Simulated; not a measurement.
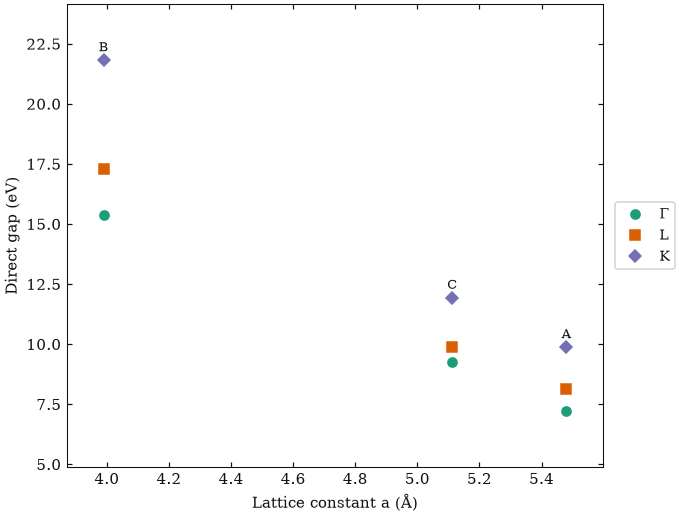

Direct gap at each named k point, for three rocksalt crystals against the lattice constant, each in a cell relaxed with r2SCAN. All by the program with dielectric-dependent PBE0, without spin-orbit coupling, no moments; potentials: built-in PAW set.

Q: Which letter is which compound? They are LiBr, LiF and LiCl.

A: A is LiBr; B is LiF; C is LiCl.

Q: How does the value at Γ change from F to Br?

A: LiF 15.38, LiCl 9.25 and LiBr 7.22 eV: it falls at each step to the heavier element.

| compound | a (Å) | k mesh | Γ (eV) | L (eV) | K (eV) |
| --- | --- | --- | --- | --- | --- |
| LiF | 3.990 | 8×8×8 | 15.38 | 17.30 | 21.81 |
| LiCl | 5.112 | 6×6×6 | 9.25 | 9.89 | 11.92 |
| LiBr | 5.479 | 6×6×6 | 7.22 | 8.13 | 9.87 |

The k mesh is thin for exact exchange. The PAW data sets were made with another functional. LiBr: spin-orbit coupling is left out, which matters for Br.

Run times: 3 timed runs behind this (inputs of 2 atoms) took 16 to 32 s of wall time each, on 2 threads of Intel Xeon 6975P-C (Granite Rapids), where recorded. Some hosts were shared with other jobs. The program was a development build.
